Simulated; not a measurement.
System: RbScS$_{2}$, space group R-3m (No. 166), 4 atoms in the primitive cell. The cell is scaled at fixed shape and fractional positions. At 23.98 Å³/atom, a = 3.830 Å, c = 22.656 Å (hexagonal axes). Computed with an electronic-structure code: PBE, built-in PAW, no spin polarisation, no spin-orbit coupling, 8×8×8 k mesh, 420 eV cutoff, Fermi-Dirac smearing of 0.05 eV.

At 23.98 Å³/atom the lowest conduction levels at the points plotted lie 1.73 eV (F), 2.06 eV (L), 2.48 eV (Γ) and 2.50 eV (Z) above the valence top at Γ.

How does each level move from 22.54 Å³/atom to 25.42 Å³/atom?

Answer. F rises by 0.13 eV, L stays within 0.01 eV, Γ falls by 0.09 eV and Z falls by 0.11 eV. Straight lines against ln V have slopes of +1.1 eV at F, 0.0 eV at L, −0.8 eV at Γ and −0.9 eV at Z. The lowest is the one at F, over the whole range, so among these points the gap stays indirect.

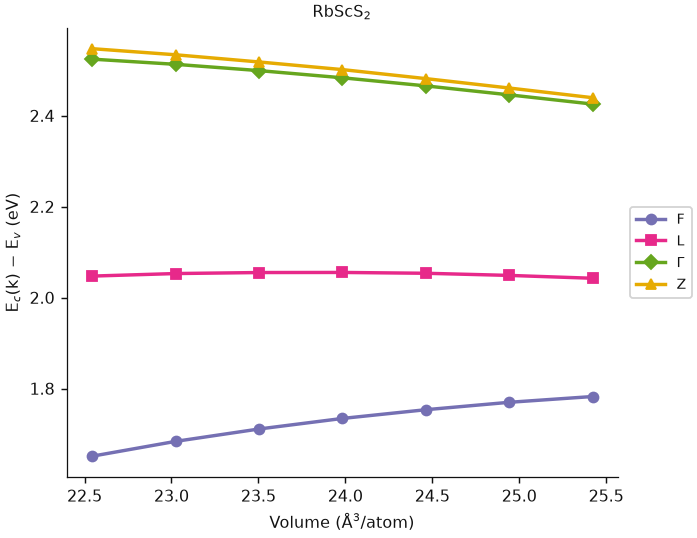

Lowest conduction level at each named k point, counted from the valence-band top at Γ. In reduced coordinates of the cell that was run, F is (0.5, 0.5, 0), L is (0.5, 0, 0) and Z is (0.5, 0.5, 0.5).

| volume | F (eV) | L (eV) | Γ (eV) | Z (eV) | pressure (GPa) |
| --- | --- | --- | --- | --- | --- |
| 22.54 Å³/atom | 1.65 | 2.05 | 2.52 | 2.55 | 5.7 |
| 23.02 Å³/atom | 1.68 | 2.05 | 2.51 | 2.53 | 4.1 |
| 23.50 Å³/atom | 1.71 | 2.06 | 2.50 | 2.52 | 2.7 |
| 23.98 Å³/atom | 1.73 | 2.06 | 2.48 | 2.50 | 1.4 |
| 24.46 Å³/atom | 1.75 | 2.05 | 2.47 | 2.48 | 0.2 |
| 24.94 Å³/atom | 1.77 | 2.05 | 2.45 | 2.46 | −0.8 |
| 25.42 Å³/atom | 1.78 | 2.04 | 2.43 | 2.44 | −1.8 |

LDA, GGA and most meta-GGA functionals understate gaps.

Run times: 7 timed runs behind this (PBE single point; inputs of 4 atoms) needed 3.4 to 5.1 s of wall time each (median 4.2 s), on 2 threads of Intel Xeon at 2.7 GHz. Launch command: `dft run input.yaml --threads 2 --pin off --max-ram 5120MiB --backend cpu --events-out ev --progress --plain --runs-dir out`. The hosts were shared, and the program was a development build.
